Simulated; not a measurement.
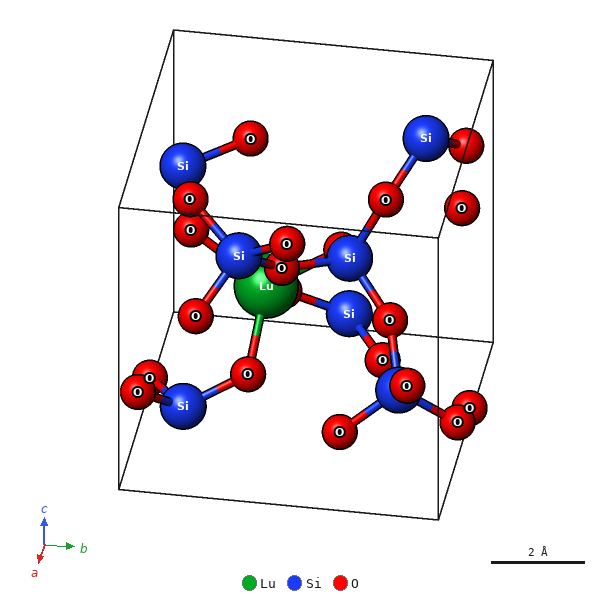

The figure gives a ball-and-stick picture of the atoms, viewed from a general direction. One supercell is framed, with atoms on its boundary repeated. The host is SiO2, in a cell of 24 sites, and the cell carries a charge of -2.

**Which defect is modelled here, and what are its neighbours?**

Lutetium on a silicon site (a substitutional impurity). It is bonded to four O in a tetrahedral arrangement at about 2.1 Å.

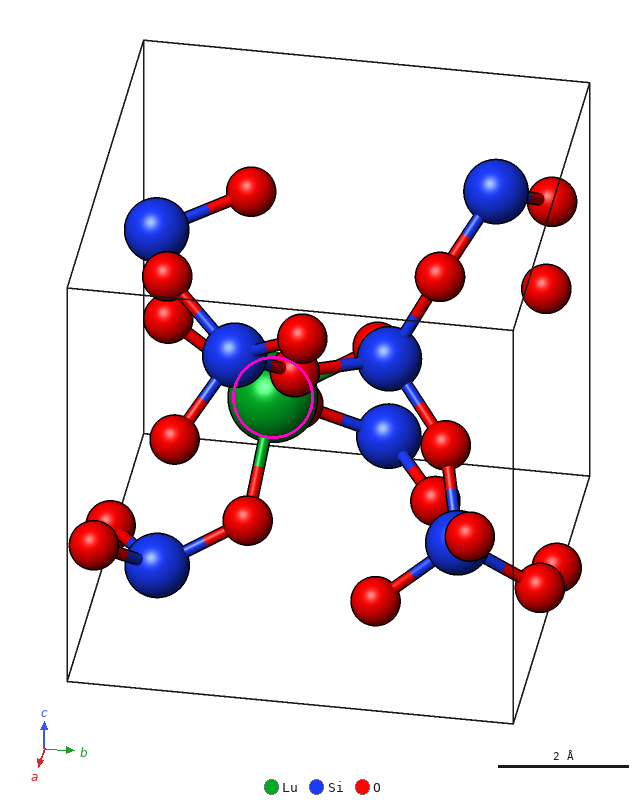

The same cell with a ring at the defect's site.

The atoms were relaxed in the host's cell with DFT r2SCAN, scalar-relativistic, plane waves, PAW.

The r2SCAN relaxation behind this (24 atoms in its input) needed 39 s on 8 threads of Arm Neoverse V1, with a peak memory of 1.1 GiB. The machine was shared, so the time is rough. The program was a development build.
